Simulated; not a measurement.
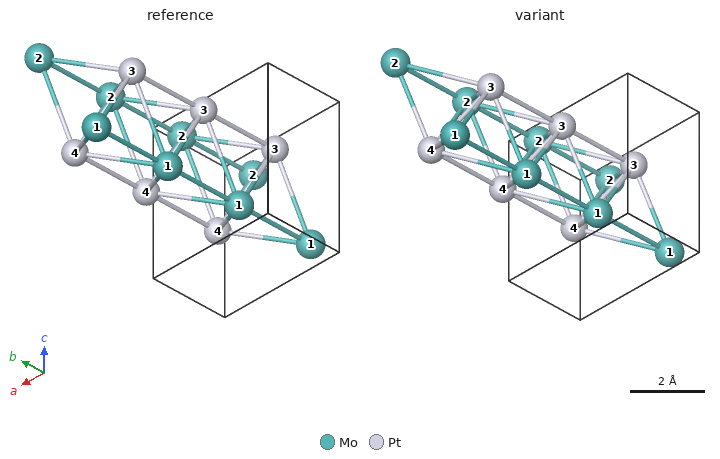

Left: a symmetric starting cell of MoPt. Right: the same structure after one change, at the same scale. The picture is a ball-and-stick view of the cell of the calculation, repeated 1 × 3 × 1 with one cell outlined, seen from a free direction.

Method: DFT PBEsol, scalar-relativistic, plane waves, PAW. Set-up: plane-wave cutoff 420 eV; k-point mesh 10 × 16 × 8; occupations gaussian; smearing width 0.1 eV; no spin polarisation.

**Which change leads from the left to the right?**

The cell is strained by +4.0 % along a, +0.2 % along b, −6.9 % along c (volume −3.1 %) and atoms are displaced by up to 0.27 Å (root mean square over those that move 0.23 Å) relative to the cell: Mo1 0.19 Å along −c, Pt4 0.27 Å along +c. No relaxation follows. The starting cell wasn't computed here and needn't be at equilibrium, so the pressure needn't be due to the change alone.

**What does the change do?**

The pressure is 15.9 GPa (not all of it need come from the change, since the unchanged cell can be under pressure at this level too). The principal stresses (compression positive) are 36.5 GPa along c, 11.2 GPa along a, none along the third axis. The largest forces, 3.3 eV/Å, act on Pt3 and Pt4; on Pt3 it points along +c. The forces mostly point back along the displacements (cosine −0.97). Among the bonded contacts that change: Pt–Pt 2.759 → 2.518 Å, Mo–Pt 2.763 → 2.983 Å, Mo–Pt 2.831 → 2.615 to 2.751 Å, Mo–Mo 2.754 → 2.582 Å. The space group stays Pmma (No. 51).

Cost: the PBEsol single point behind this (4 atoms in its input) took 57 s on one thread (processor not recorded). Launch command: `dft run input.yaml --threads 1 --pin off --max-ram 1331MiB --backend cpu --events-out ev --progress --plain --runs-dir out`. The program was a development build.
